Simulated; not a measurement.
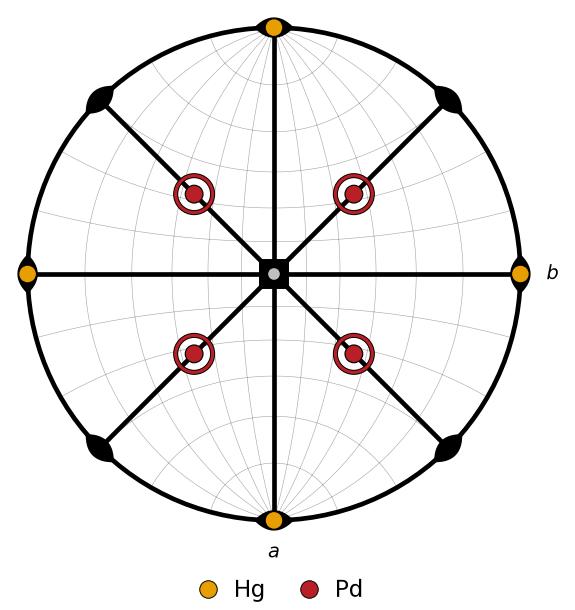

For HgPd, a calculation's input that goes back to an entry of the Crystallography Open Database (an earlier step may have relaxed or displaced it): directions from one mercury atom at (0, 0, 0) to its bonded neighbours, in stereographic projection down c (filled: above the plane of the page or in it, open: below). Symmetry computed with spglib at a tolerance of 0.002 Å; standard conventional cell.

Neighbours are counted up to 3.22 Å for Hg, 3.17 Å for Pd. The symmetry elements of the site are drawn in: heavy lines are mirror planes (a heavy rim: a mirror in the plane of the page); lens, triangle, square and hexagon are 2-, 3-, 4- and 6-fold axes, a lens in an open square is −4, a triangle in an open hexagon −6; thin dashed diameters join the ends of axes that lie in the page; a small open circle marks inversion.

```
CELL_PARAMETERS angstrom
3.02995 0.00000 0.00000
0.00000 3.02995 0.00000
0.00000 0.00000 3.69200
ATOMIC_POSITIONS crystal
Hg 0.00000 0.00000 0.00000
Pd 0.50000 0.50000 0.50000
```

How many neighbours are there, and at what angles?

12: 8 Pd at 2.83 Å, 4 Hg at 3.03 Å. Angles between bonds: 58° (16×), 65° (8×), 81° (4×), 90° (4×), 99° (4×), 115° (8×), 122° (16×), 180° (6×).

What is the site's symmetry in the crystal?

Point group 4/mmm (D4h), order 16: one fourfold axis, four twofold axes, five mirror planes, an inversion centre. In No. 123, P4/mmm this is Wyckoff position 1a.

Cost: a run of the PBEsol single point behind this (2 atoms in its input) needed 14 s of wall time on one thread of Arm Neoverse V1, with a peak memory of 0.47 GiB. Launch command: `dft run input.yaml --threads 1 --pin off --max-ram 2560MiB --backend cpu --events-out ev --progress --plain --runs-dir out`. The host was shared, and the program was a development build.
